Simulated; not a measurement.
System: GaAs (space group Imm2).

Calculation: all-electron LAPW DFT, no spin polarisation; energies at scaled volumes of the given cell, shape and fractions fixed, counted from the fit's minimum, third-order Birch-Murnaghan fit. All runs: no spin polarisation.

- k mesh: 10×10×10
- occupations: Fermi–Dirac
- smearing width: 0.05 eV
- potentials: all electron LAPW, scalar relativistic

Describe the result: the energy against volume, with one curve for each functional. The cases: r2SCAN; PBEsol.

The fitted equilibrium volumes, smallest first, are PBEsol 18.296, r2SCAN 18.624 Å³/atom. The fitted bulk moduli, smallest first, are r2SCAN 73.6, PBEsol 75.4 GPa.

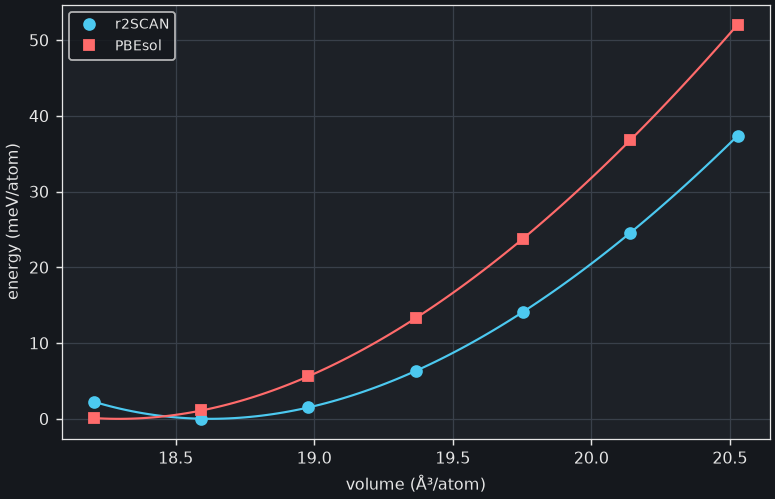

Caveats: the atomic fractions, and in a volume scan the shape, are frozen while scaling, which makes layered, chain and framework solids too stiff.

Wall-clock times with 2 atoms in the input: PBEsol equation of state, 13 min; r2SCAN equation of state, 14 min. They ran on one thread of Arm Neoverse N1. The times give a sense of scale, and aren't a controlled comparison. The hosts were shared, and the program was a development build.
